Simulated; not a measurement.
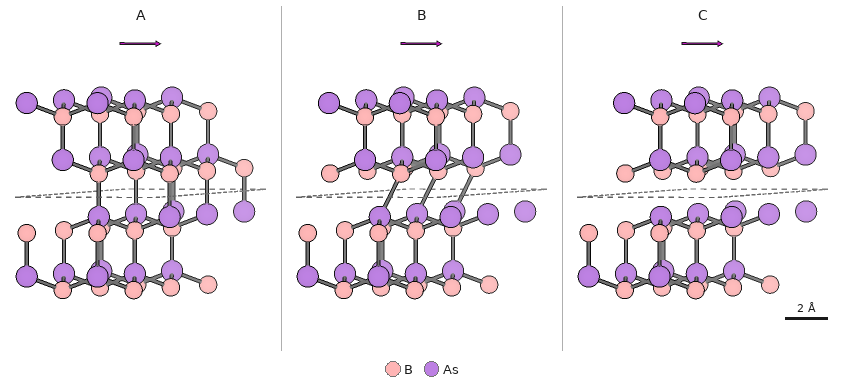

Crystalline BAs (F-43m): the crystal above a cut along the (1 −1 1) plane of the conventional cell (between a plane of As below and one of B above, 2.07 Å apart) is slid rigidly by fractions of an in-plane lattice vector 3.38 Å long (a generalised stacking fault). One cut stands in each cell, which starts 8.3 Å high; nothing is relaxed, and the dashed outline marks the cut, the arrow on top the direction of slip. Style: ball-and-stick. Shown: the layers on both sides of the cut, from the side, nearly along the cut plane.

All numbers below come from DFT LDA, scalar-relativistic, plane waves, PAW. (plane-wave cutoff 420 eV; k-point mesh 9 × 9 × 4; occupations gaussian; smearing width 0.05 eV; no spin polarisation). Energies (free energies at the smearing named) are counted from the cell as listed in its source, which wasn't relaxed.

> Order these geometries by energy, lowest first.

Lowest first: A (the slip 0.00, 0 mJ/m²), B (the slip 0.30, 1729 mJ/m²), C (the slip 0.50, 3024 mJ/m²). Over the whole scan: the curve starts and ends at zero, since a full lattice vector restores the crystal. Its highest computed point is 3024 mJ/m² at slip 0.50, which the unstable stacking-fault energy of this rigid path equals or slightly exceeds. No local minimum shows among the points, so there is no metastable fault on this line. The path is symmetric about half-way. Relaxation across the fault would lower the values. The band gap on the mesh, 1.24 eV in the reference, closes at 0.20, 0.30, 0.40, 0.50.

Cost: 6 of the runs behind this (LDA single point; inputs of 6 atoms) took 8.3 to 35 s of wall time each (median 32 s), on 2 threads of Intel Xeon at 2.5 GHz (Skylake/Cascade Lake). Launch command: `dft run input.yaml --threads 2 --pin off --max-ram 5120MiB --backend cpu --events-out ev --progress --plain --runs-dir out`. The hosts were shared, and the program was a development build.
